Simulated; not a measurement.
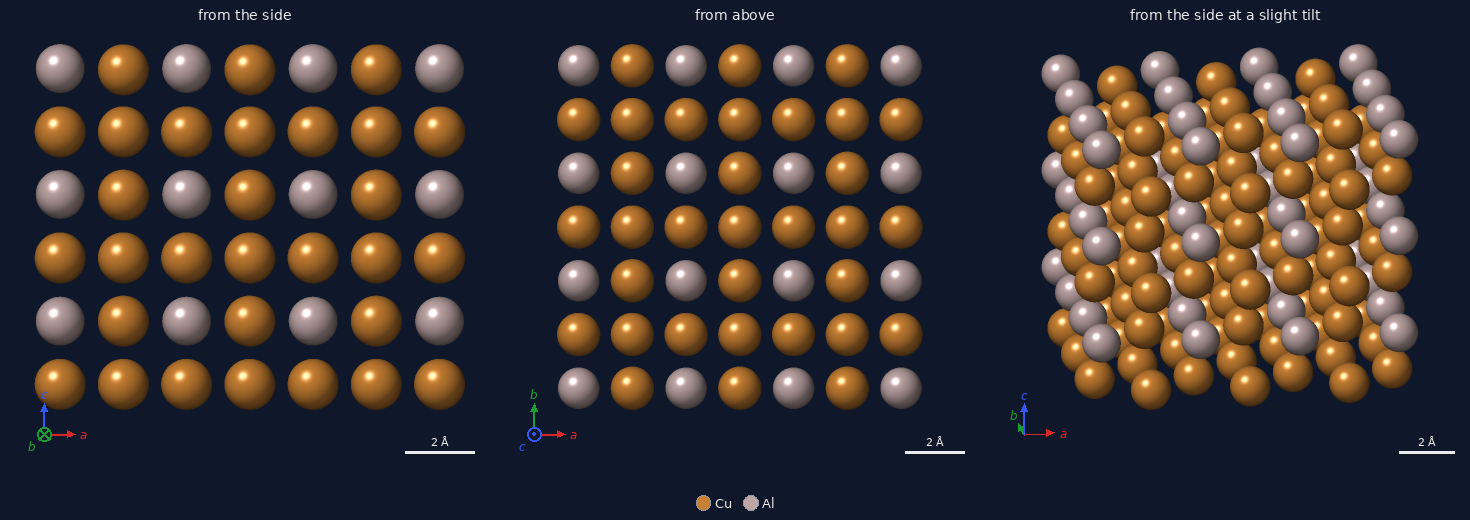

A spheres-only picture of a periodic slab, seen from the side, from above and from the side at a slight tilt. The surface normal points up in side views; the vacuum is left out. 3×3 cells are drawn in the plane, with atoms at the edges repeated.

The cell holds 3 Al, 9 Cu. The slab was cut from bulk AlCu3 (Pm-3m).

Q: Are the two faces alike, and what ends them?

A: The top face ends in Al and Cu, the bottom face in Cu. The faces differ, so the slab can carry a dipole.

Q: Read the thickness off the scale bar.

A: About 9 Å from the lowest to the highest atom.

Q: Go down through the slab and list the planes.

A: Six planes: AlCu / Cu / AlCu / Cu / AlCu / Cu.

Q: What facet is shown?

A: (1 0 0).

Calculation details: unnamed code, DFT PBE, scalar-relativistic, plane waves, PAW; E_cut = 420 eV, an 8×8×1 sampling of the Brillouin zone, Gaussian smearing of 0.1 eV, no spin polarisation.

Q: Give the work function of each face.

A: 4.41 eV on both faces.

The starting point was a structure listed in the Materials Project, from which, or from its relaxed cell, a slab was cut. The atoms were relaxed in a fixed cell with the program, DFT PBE, scalar-relativistic, plane waves, PAW, but for six held in place.

Time and hardware: a run of the PBE relaxation behind this (12 atoms in its input) needed 2 min of wall time on 2 threads of Arm Neoverse V2, with a peak memory of 0.97 GiB. Launch command: `dft run input.yaml --threads 2 --pin off --max-ram 5120MiB --backend cpu --events-out ev --progress --plain --runs-dir out`. The host was shared, so the time is rough. The program was a development build.
